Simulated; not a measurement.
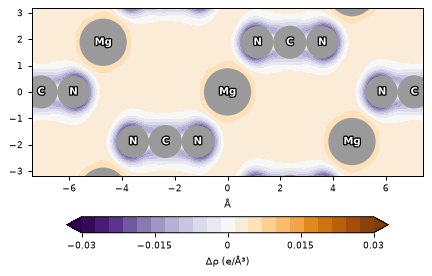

MgCN₂: difference of two self-consistent densities at the same geometry, ρ(LDA) − ρ(PBE), on the (110) plane of the conventional cell. Grey discs cover the cores, where the PAW densities can't be compared. Cores are masked to 0.9 Å (Mg), 0.6 Å (C) and 0.6 Å (N).

Space group R-3m; not relaxed (largest force 0.4 eV/Å). The cell comes from a database of computed structures, not from a measurement.

Both runs: unnamed code, scalar-relativistic, plane waves and PAW, same cutoff, k-points and PAW files (made with PBE).

Question: What differs between the two levels of theory?

Answer: Against PBE, and outside the masked cores, the largest gain lies at the edge of the masked core of Mg, and the largest loss lies at the edge of the masked core of N.
At this volume the pressure is 4 GPa with PBE and −4 GPa with LDA.
The gap on the mesh is 3.76 eV with PBE and 3.61 eV with LDA.

Time and hardware: of two timed runs behind this (inputs of 4 atoms), the shorter needed 47 s of wall time and the longer 49 s, on one thread of Intel Xeon Platinum 8488C (Sapphire Rapids). The hosts were shared, so the times are rough. The program was a development build.
